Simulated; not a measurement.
**NbN: geometry relaxation**

- system: NbN (Fm-3m, 2 atoms in the cell)
- method: DFT LDA, scalar-relativistic, plane waves, PAW, no spin polarisation

The structure derives from an entry of the Crystallography Open Database. It belongs to a series of runs on one base structure; here: relaxed at -1 GPa.

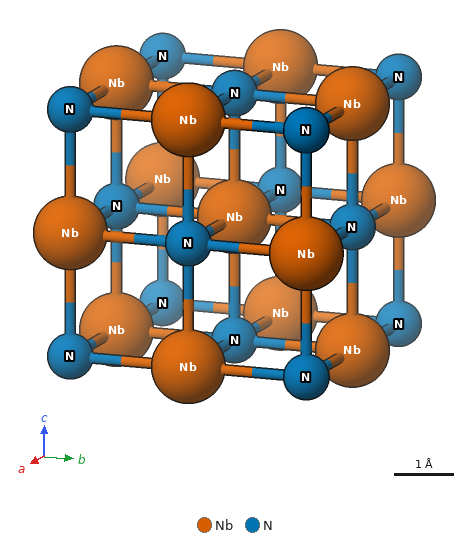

Figure 1. The input geometry (ball-and-stick view of the cell 4 times as large as that of the calculation, set on its symmetry axes, seen slightly off an axis).

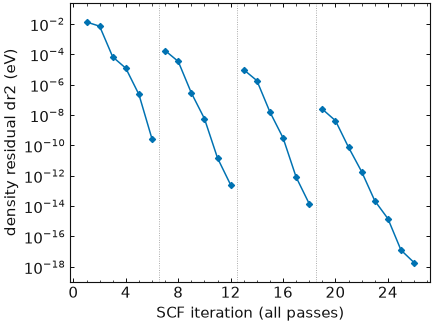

Figure 2. Convergence of the self-consistent field: density residual dr2 against the SCF iteration. The dotted lines part the SCF passes of the relaxation: geometry steps, rejected trials and re-solves on a re-selected basis. The passes take 6, 6, 6 and 8 iterations.

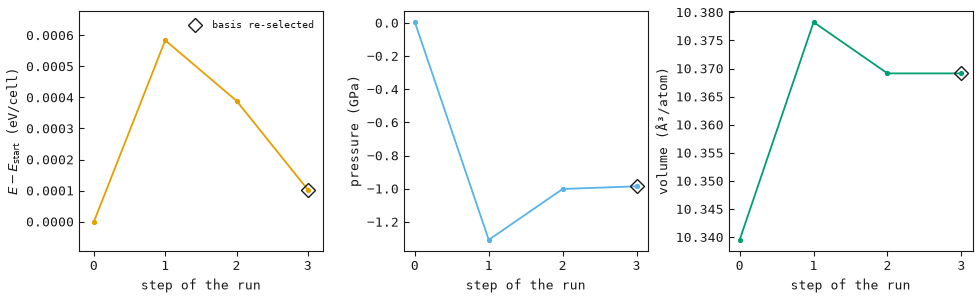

Figure 3. Progress of the relaxation, step by step (the first geometry is step 0 here and step 1 in the log). No atom moves by more than 0.005 Å relative to the cell. The volume changes by +0.3 %, with a = b = c 4.357 → 4.361 Å (+0.1 %). The space group stays Fm-3m (No. 225). After 2 geometry steps the energy has risen by 0.4 meV per cell of the calculation. With the target pressure of -1 GPa, the enthalpy E + pV changes by +0.0 meV per cell of the calculation. All forces vanish by symmetry, so only the cell relaxes. Pressure: 0.00 GPa at the start and −0.99 GPa at the end. A last SCF at the same geometry on a re-selected plane-wave basis shifts the energy by −0.3 meV per cell of the calculation.

The input and output of the run follow.

### The input
```yaml
crystal:
  lattice:
    - [0.0, 2.1785468752, 2.1785468752]
    - [2.1785468752, 0.0, 2.1785468752]
    - [2.1785468752, 2.1785468752, 0.0]
  atoms:
    - { symbol: Nb, position: [0.5, 0.5, 0.5] }
    - { symbol: "N", position: [0.0, 0.0, 0.0] }
basis:
  ecutwfc: 420
kpoints:
  mp_grid: { grid: [16, 16, 16] }
hamiltonian:
  xc: lda
scf:
  occupations: { method: fermi_dirac, width: 0.15 }
output:
  forces: true
  stress: true
  eigenvalues: true
relax:
  adjacent_minimum: "off"
  f_tol: 0.001
  max_steps: 60
  cell: { stress_tol: 0.02, p_target: -1.0 }
```

Launched with:
```bash
dft run input.yaml --threads 1 --pin off --max-ram 3072MiB --backend cpu --events-out ev --progress --plain --runs-dir out
```

### What the program printed
```
Engine: dft, x86_64-unknown-linux-gnu
Pseudopotentials: kind: paw
Pseudopotential: Nb, paw, valence charge 13, recommended cutoff 420 eV (normal), Nb.paw
Pseudopotential: N, paw, valence charge 5, recommended cutoff 420 eV (normal), N.paw
Functional definition: SPW92
  exchange = slater_x
  correlation = pw_c
Crystal: 2 atoms, lattice volume = 20.679 Å³
Basis set: ecut = 420 eV, 411 PW (Γ)
Bands: 13, of which v1, the nominal top of the filled ones, is band 9 counted from 1 (8 counted from 0)
Symmetry: 48 space group operations
Space group: Fm-3m (ITA 225), of the structure as read, at distance tolerance 2.7e-5 Å
k-points: 145 of 4096
Non-local potential: Nb, projectors of the file, l = 0: 3, l = 1: 2, l = 2: 2, l = 3: 1
Non-local potential: N, projectors of the file, l = 0: 2, l = 1: 2, l = 2: 1
PAW form: soft (Blöchl's): semilocal exchange-correlation on the pseudo side does not see the compensation charge
PAW frozen core: Nb, regenerated for the run's functional, and the local potential with it (the file was generated under x = pbe(κ = 0.804, μ = 0.2195149727645171), c = pbe(β = 0.06672455060314922))
PAW frozen core: N, regenerated for the run's functional, and the local potential with it (the file was generated under x = pbe(κ = 0.804, μ = 0.2195149727645171), c = pbe(β = 0.06672455060314922))
PAW one-centre angular grid: Nb, 590 points (default); XC on 64 Gauss nodes
PAW one-centre angular grid: N, 110 points (default); XC on 64 Gauss nodes
Initial density: superposition of atomic densities (neutral atoms: chi_scale 0, normalization atom), corrected by the library's trained network
Initial wavefunctions: pseudopotential atomic-orbital guess
Functional: x = slater, c = lda
SCF iter   1: F=—  HF=-4818.950875 eV  |F-HF|=—  |Δ(HF+E_count)|=         —  Δρ=9.12e-3  dr2=1.32e-2  ethr=1.77e-3  ⟨swp⟩=5.1  Hψ=21844  notcnv=0  defer=7
automatic band count: the SCF goes on with 17 bands, as 13 were too few: the levels above may hold too much charge
preconditioner: auto → none  [metal: Δε(μ)=0.010 eV  Ē_g=15.221 eV  σ=0.150 eV  W_gap=0.02  n_scr=8 (ndim 8)  ℏωp=25.8 eV  f_vac=0.000  D(μ)=0.94/eV (n_scr^D=8)  sad-step TF]
SCF iter   2: F=—  HF=-4818.949375 eV  |F-HF|=—  |Δ(HF+E_count)|=   1.50e-3  Δρ=6.09e-3  dr2=7.05e-3  ethr=7.34e-5  ⟨swp⟩=1.0  Hψ=3625  notcnv=0  defer=7
SCF iter   3: F=—  HF=-4818.947840 eV  |F-HF|=—  |Δ(HF+E_count)|=   1.54e-3  Δρ=9.56e-4  dr2=6.70e-5  ethr=3.92e-5  ⟨swp⟩=1.2  Hψ=2400  notcnv=0  defer=7
SCF iter   4: F=—  HF=-4818.947815 eV  |F-HF|=—  |Δ(HF+E_count)|=   2.46e-5  Δρ=2.39e-4  dr2=1.20e-5  ethr=3.72e-7  ⟨swp⟩=2.0  Hψ=3656  notcnv=0  defer=7
SCF iter   5: F=—  HF=-4818.947810 eV  |F-HF|=—  |Δ(HF+E_count)|=   4.48e-6  Δρ=4.08e-5  dr2=2.25e-7  ethr=6.64e-8  ⟨swp⟩=2.2  Hψ=3434  notcnv=0  defer=7
SCF iter   6: F=-4818.947810 eV  HF=-4818.947810 eV  |F-HF|=2.36e-10  |Δ(HF+E_count)|=   5.29e-8  Δρ=2.90e-6  dr2=2.63e-10  ethr=5.56e-10  ⟨swp⟩=6.7  Hψ=10669  notcnv=0
SCF 1 converged in 6 iterations: F = -4818.947810 eV  dr2 = 2.63e-10
  greatest PAW one-centre occupation: 0.997 electrons in one spin orbital (limit 2), on the Nb atom at site 0 (counted from 0), in its partial waves of l = 0
relax step   1: F+E_penalty+E_count = -4818.94781044 eV  Δ(F+E_penalty+E_count) = +0.000e0 eV  max|allowed force component| = 1.055e-29 eV/Å  Δτ_max = 0.0000 Å  P = +0.004 GPa  Ω = 20.679 Å³  (6 SCF iters, dr2 threshold 1.00e-7 eV, accepted)
Crystal: 2 atoms, lattice volume = 20.756 Å³
Bands: 17, of which v1, the nominal top of the filled ones, is band 9 counted from 1 (8 counted from 0)
Initial density: handed on by an earlier stage of this run
Initial wavefunctions: those handed on with the density
iter 1 solved again at ethr=9.99e-7 eV; its pass at ethr=3.10e-3 eV (dr2=1.80e-4 eV) is discarded
SCF iter   1: F=—  HF=-4818.947267 eV  |F-HF|=—  |Δ(HF+E_count)|=         —  Δρ=9.00e-4  dr2=1.74e-4  ethr=9.99e-7  ⟨swp⟩=1.0  Hψ=11825  notcnv=0
preconditioner: auto → none  [metal: Δε(μ)=0.015 eV  Ē_g=15.208 eV  σ=0.150 eV  W_gap=0.03  n_scr=8 (ndim 8)  ℏωp=25.8 eV  f_vac=0.000  D(μ)=0.95/eV (n_scr^D=8)]
SCF iter   2: F=—  HF=-4818.947234 eV  |F-HF|=—  |Δ(HF+E_count)|=   3.36e-5  Δρ=3.69e-4  dr2=3.36e-5  ethr=9.67e-7  ⟨swp⟩=1.0  Hψ=2465  notcnv=0
SCF iter   3: F=—  HF=-4818.947226 eV  |F-HF|=—  |Δ(HF+E_count)|=   7.49e-6  Δρ=4.41e-5  dr2=2.85e-7  ethr=1.87e-7  ⟨swp⟩=1.1  Hψ=2518  notcnv=0
iter 4 did not close the SCF: its close was put off for the readings that it lacked (scf_convergence_deferred on its scf_iter line)
SCF iter   4: F=-4818.947226 eV  HF=-4818.947226 eV  |F-HF|=2.68e-9  |Δ(HF+E_count)|=   3.36e-8  Δρ=6.75e-6  dr2=5.74e-9  ethr=1.58e-9  ⟨swp⟩=2.2  Hψ=3022  notcnv=0
iter 5 did not close the SCF: its close was put off for the readings that it lacked (scf_convergence_deferred on its scf_iter line)
SCF iter   5: F=-4818.947226 eV  HF=-4818.947226 eV  |F-HF|=1.55e-11  |Δ(HF+E_count)|=  6.43e-10  Δρ=6.20e-7  dr2=1.45e-11  ethr=3.19e-11  ⟨swp⟩=2.6  Hψ=3796  notcnv=0
SCF iter   6: F=-4818.947226 eV  HF=-4818.947226 eV  |F-HF|=0.00e0  |Δ(HF+E_count)|=  1.91e-11  Δρ=4.90e-8  dr2=2.49e-13  ethr=1.00e-12  ⟨swp⟩=1.0  Hψ=5511  notcnv=0
SCF 2 converged in 6 iterations: F = -4818.947226 eV  dr2 = 2.49e-13
relax step   2: F+E_penalty+E_count = -4818.94722626 eV  Δ(F+E_penalty+E_count) = +5.842e-4 eV  max|allowed force component| = 9.138e-30 eV/Å  Δτ_max = 0.0000 Å  P = -1.308 GPa  Ω = 20.756 Å³  energy of the carried Pulay correction = -2.681e-4 eV  (6 SCF iters, dr2 threshold 2.00e-7 eV, accepted)
Crystal: 2 atoms, lattice volume = 20.738 Å³
iter 1 solved again at ethr=5.47e-8 eV; its pass at ethr=3.10e-3 eV (dr2=9.84e-6 eV) is discarded
SCF iter   1: F=—  HF=-4818.947423 eV  |F-HF|=—  |Δ(HF+E_count)|=         —  Δρ=2.11e-4  dr2=9.53e-6  ethr=5.47e-8  ⟨swp⟩=1.0  Hψ=11825  notcnv=0
preconditioner: auto → none  [metal: Δε(μ)=0.016 eV  Ē_g=15.224 eV  σ=0.150 eV  W_gap=0.03  n_scr=8 (ndim 8)  ℏωp=25.8 eV  f_vac=0.000  D(μ)=0.95/eV (n_scr^D=8)]
SCF iter   2: F=—  HF=-4818.947421 eV  |F-HF|=—  |Δ(HF+E_count)|=   1.84e-6  Δρ=8.63e-5  dr2=1.84e-6  ethr=5.30e-8  ⟨swp⟩=1.0  Hψ=2465  notcnv=0
iter 3 did not close the SCF: its close was put off for the readings that it lacked (scf_convergence_deferred on its scf_iter line)
SCF iter   3: F=-4818.947421 eV  HF=-4818.947421 eV  |F-HF|=9.05e-9  |Δ(HF+E_count)|=   4.10e-7  Δρ=1.03e-5  dr2=1.56e-8  ethr=1.02e-8  ⟨swp⟩=1.1  Hψ=2518  notcnv=0
iter 4 did not close the SCF: its close was put off for the readings that it lacked (scf_convergence_deferred on its scf_iter line)
SCF iter   4: F=-4818.947421 eV  HF=-4818.947421 eV  |F-HF|=1.45e-10  |Δ(HF+E_count)|=   1.86e-9  Δρ=1.58e-6  dr2=3.11e-10  ethr=8.65e-11  ⟨swp⟩=2.2  Hψ=3023  notcnv=0
iter 5 did not close the SCF: its close was put off for the readings that it lacked (scf_convergence_deferred on its scf_iter line)
SCF iter   5: F=-4818.947421 eV  HF=-4818.947421 eV  |F-HF|=1.82e-12  |Δ(HF+E_count)|=  3.82e-11  Δρ=1.46e-7  dr2=7.97e-13  ethr=1.73e-12  ⟨swp⟩=2.6  Hψ=3784  notcnv=0
SCF iter   6: F=-4818.947421 eV  HF=-4818.947421 eV  |F-HF|=1.82e-12  |Δ(HF+E_count)|=    0.00e0  Δρ=1.16e-8  dr2=1.40e-14  ethr=1.00e-12  ⟨swp⟩=1.0  Hψ=5510  notcnv=0
SCF 3 converged in 6 iterations: F = -4818.947421 eV  dr2 = 1.40e-14
relax step   3: F+E_penalty+E_count = -4818.94742068 eV  Δ(F+E_penalty+E_count) = -1.944e-4 eV  max|allowed force component| = 4.497e-29 eV/Å  Δτ_max = 0.0000 Å  P = -1.001 GPa  Ω = 20.738 Å³  energy of the carried Pulay correction = -2.051e-4 eV  (6 SCF iters, dr2 threshold 2.00e-7 eV, accepted)
Initial wavefunctions: pseudopotential atomic-orbital guess (no wavefunctions were taken with the density)
iter 1 solved again at ethr=6.98e-8 eV; its pass at ethr=3.10e-3 eV (dr2=1.26e-5 eV) is discarded
SCF iter   1: F=—  HF=-4818.947706 eV  |F-HF|=—  |Δ(HF+E_count)|=         —  Δρ=2.60e-5  dr2=2.41e-8  ethr=6.98e-8  ⟨swp⟩=3.0  Hψ=17938  notcnv=0
preconditioner: auto → none  [metal: Δε(μ)=0.016 eV  Ē_g=15.223 eV  σ=0.150 eV  W_gap=0.03  n_scr=8 (ndim 8)  ℏωp=25.8 eV  f_vac=0.000  D(μ)=0.95/eV (n_scr^D=8)]
SCF iter   2: F=—  HF=-4818.947707 eV  |F-HF|=—  |Δ(HF+E_count)|=   8.03e-8  Δρ=1.21e-5  dr2=4.21e-9  ethr=1.34e-10  ⟨swp⟩=2.4  Hψ=3631  notcnv=0
SCF iter   3: F=—  HF=-4818.947707 eV  |F-HF|=—  |Δ(HF+E_count)|=   1.41e-9  Δρ=1.08e-6  dr2=7.34e-11  ethr=2.34e-11  ⟨swp⟩=2.0  Hψ=3083  notcnv=0
iter 4 did not close the SCF: its close was put off for the readings that it lacked (scf_convergence_deferred on its scf_iter line)
SCF iter   4: F=-4818.947707 eV  HF=-4818.947707 eV  |F-HF|=9.09e-13  |Δ(HF+E_count)|=  1.27e-11  Δρ=1.18e-7  dr2=1.83e-12  ethr=1.00e-12  ⟨swp⟩=1.0  Hψ=2468  notcnv=0
iter 5 did not close the SCF: its close was put off for the readings that it lacked (scf_convergence_deferred on its scf_iter line)
SCF iter   5: F=-4818.947707 eV  HF=-4818.947707 eV  |F-HF|=1.82e-12  |Δ(HF+E_count)|=  1.82e-12  Δρ=1.26e-8  dr2=2.23e-14  ethr=1.00e-12  ⟨swp⟩=1.0  Hψ=2465  notcnv=0
iter 6 did not close the SCF: its close was put off for the readings that it lacked (scf_convergence_deferred on its scf_iter line)
SCF iter   6: F=-4818.947707 eV  HF=-4818.947707 eV  |F-HF|=9.09e-13  |Δ(HF+E_count)|=    0.00e0  Δρ=3.50e-9  dr2=1.49e-15  ethr=1.00e-12  ⟨swp⟩=1.0  Hψ=2465  notcnv=0
iter 7 did not close the SCF: its close was put off for the readings that it lacked (scf_convergence_deferred on its scf_iter line)
SCF iter   7: F=-4818.947707 eV  HF=-4818.947707 eV  |F-HF|=2.73e-12  |Δ(HF+E_count)|=  9.09e-13  Δρ=3.52e-10  dr2=1.26e-17  ethr=1.00e-12  ⟨swp⟩=1.0  Hψ=2465  notcnv=0
SCF iter   8: F=-4818.947707 eV  HF=-4818.947707 eV  |F-HF|=1.82e-12  |Δ(HF+E_count)|=  9.09e-13  Δρ=1.02e-10  dr2=1.89e-18  ethr=1.00e-12  ⟨swp⟩=1.5  Hψ=5662  notcnv=0
SCF 4 converged in 8 iterations: F = -4818.947707 eV  dr2 = 1.89e-18
relax step   4: F+E_penalty+E_count = -4818.94770652 eV  Δ(F+E_penalty+E_count) = -2.858e-4 eV  max|allowed force component| = 7.402e-29 eV/Å  Δτ_max = 0.0000 Å  P = -0.986 GPa  Ω = 20.738 Å³  stress off target by 1.45e-2 GPa  SCF on the basis re-selected at this cell (its energy is not comparable with the rows above)  (8 SCF iters)
basis re-selected at this cell: Δ(F+E_penalty+E_count) = -2.858e-4 eV, ΔP = +0.016 GPa vs the last step (what re-selecting the basis moved, of the pressure what is left beyond the Pulay correction that the steps carried, after the strain that the cell walked since its last selection, with what the two solves' SCF thresholds leave and, on support functions, any second-order correction that the steps lacked; it is no measure of the basis error at this ecutwfc). This SCF's stress stands 1.45e-2 GPa from its target on what of the cell is left free (relax.cell.stress_tol is 2.00e-2 GPa) and its largest allowed force component is 7.40e-29 eV/Å (relax.f_tol is 1.00e-3 eV/Å): within both
SCF converged after 8 iterations
Free energy (F): -4818.947707 eV
Harris-Foulkes:  -4818.947707 eV  (|F-HF|=1.82e-12)
Internal energy: -4818.878534 eV  (E = F + TS)
E sigma→0 (E₀):  -4818.913120 eV
Entropy (-TS):   -0.069173 eV (-34.586 meV/atom)
Fermi energy:    20.789913 eV
--- Per-component energies (eV) ---
  E_band       = -5.733442
  E_kinetic    = 530.437357
  E_local      = -712.840390  (includes V_loc(G=0)·N_el)
  E_nonlocal   = 169.778342
  E_hartree    = 214.354697
  E_xc         = -236.066811
  E_vxc        = -291.489677  (∫ρ·V_xc dr)
  E_paw        = -3082.795720  (= ΣΔE_a)
  E_vpaw       = -130.328564  (= ΣTr[D̂ρ^β])
  E_aug_tail   = 0.000095  (compensation charges beyond the density's cutoff)
  E_ewald      = -1702.251843
  E_core_change = 0.505738  (= ΣΔE_core)
  E_smearing   = -0.069173  (= −TS)
  E_closure    = 0.000000  (closes the sum)
  Σ components = -4818.947707   (vs F -4818.947707, Δ=0.00e0)
--- Forces (eV/Å), atoms counted from 1 ---
  atom   1  Nb     0.00000000    -0.00000000     0.00000000
  atom   2  N     -0.00000000     0.00000000     0.00000000
  max |Σ_I F_I| component: 1.38e-28 eV/Å
--- Stress (GPa, compression-positive) ---
       -0.985525      -0.000000      -0.000000
       -0.000000      -0.985525      -0.000000
       -0.000000      -0.000000      -0.985525
  P = ⅓ Tr σ = -0.9855 GPa (-9.855 kbar)
--- Band table (eV; the first three rows and the last of 145) ---
  k-point 0: bands = ["-35.4047", "-11.0991", "-11.0991", "-11.0991", "3.2412", "17.4023", "17.4023", "17.4023", "18.7194", "18.7194", "18.7194", "20.6292", "20.6292", "24.3201", "30.1596", "43.9541", "43.9541"]
  k-point 1: bands = ["-35.3989", "-11.1475", "-11.1029", "-11.1029", "3.3330", "16.9173", "17.0210", "17.0210", "18.8744", "18.8744", "18.9920", "21.0516", "21.0516", "24.5482", "30.4279", "42.9646", "43.4276"]
  k-point 2: bands = ["-35.3825", "-11.2831", "-11.1138", "-11.1138", "3.5963", "15.9702", "16.2780", "16.2780", "19.2128", "19.2128", "19.4009", "22.0319", "22.0319", "25.1453", "31.1648", "41.2437", "42.0562"]
  k-point 144: bands = ["-35.2013", "-11.7694", "-11.7694", "-11.5171", "4.6399", "13.9674", "14.7168", "14.7168", "20.6893", "20.6893", "23.7499", "24.4796", "25.5108", "32.7231", "32.8635", "32.8635", "37.1273"]
--- Relaxed structure (3 steps of the walk, 3 accepted, 1 SCFs on fresh bases) ---
  F+E_penalty+E_count = -4818.94770652 eV   max|allowed force component| = 7.402e-29 eV/Å   (the final SCF, on the basis selected at the relaxed cell)
  cell:  # Å, volume = 20.7383 Å³
    - [3.5667604230269136e-34, 2.180624029454559, 2.180624029454559]
    - [2.180624029454559, -4.4584505287836414e-35, 2.180624029454559]
    - [2.180624029454559, 2.180624029454559, 7.197212996465021e-34]
  atoms:
    - { symbol: Nb, position: [0.49999999999999994, 0.49999999999999994, 0.49999999999999994] }
    - { symbol: N, position: [-3.453294455487878e-37, 4.028843531411249e-37, 2.87774537956032e-37] }
```

### Trajectory as extended XYZ (Å, eV, eV/Å), 4 frames, from step=1 to step=4
```
2
Lattice="0.0000 2.1785 2.1785 2.1785 0.0000 2.1785 2.1785 2.1785 0.0000" Properties=species:S:1:pos:R:3:forces:R:3 step=1 energy=-4818.94781 pressure_GPa=0.00
Nb    2.1785    2.1785    2.1785    0.0000   0.0000   0.0000
N     0.0000    0.0000    0.0000    0.0000   0.0000   0.0000
2
Lattice="0.0000 2.1813 2.1813 2.1813 0.0000 2.1813 2.1813 2.1813 0.0000" Properties=species:S:1:pos:R:3:forces:R:3 step=2 energy=-4818.94723 pressure_GPa=-1.31
Nb    2.1813    2.1813    2.1813    0.0000   0.0000   0.0000
N     0.0000    0.0000    0.0000    0.0000   0.0000   0.0000
2
Lattice="0.0000 2.1806 2.1806 2.1806 0.0000 2.1806 2.1806 2.1806 0.0000" Properties=species:S:1:pos:R:3:forces:R:3 step=3 energy=-4818.94742 pressure_GPa=-1.00
Nb    2.1806    2.1806    2.1806    0.0000   0.0000   0.0000
N     0.0000    0.0000    0.0000    0.0000   0.0000   0.0000
2
Lattice="0.0000 2.1806 2.1806 2.1806 0.0000 2.1806 2.1806 2.1806 0.0000" Properties=species:S:1:pos:R:3:forces:R:3 step=4 energy=-4818.94771 pressure_GPa=-0.99
Nb    2.1806    2.1806    2.1806    0.0000   0.0000   0.0000
N     0.0000    0.0000    0.0000    0.0000   0.0000   0.0000
```

### Summary

- outcome: converged
- space group (tolerance 0.01 Å): Fm-3m (225)
- electrons treated: 18
- free energy: −4818.9477 eV
- Fermi energy: 20.790 eV
- gap on the k-point mesh: none (metallic)
- pressure: −0.99 GPa
- final volume: 20.74 Å³
- largest force (length of the vector) at the end: under 0.001 eV/Å
- final cell: a = 3.084 Å, b = 3.084 Å, c = 3.084 Å, α = 60.00°, β = 60.00°, γ = 60.00°
- hardware: 1 thread of Intel Xeon @ 2.50GHz (Skylake/Cascade Lake), 64 GiB of memory available, shared host
- wall time: 18 s
- peak memory: 0.41 GiB

Results for this metal are sensitive to the k-point mesh.
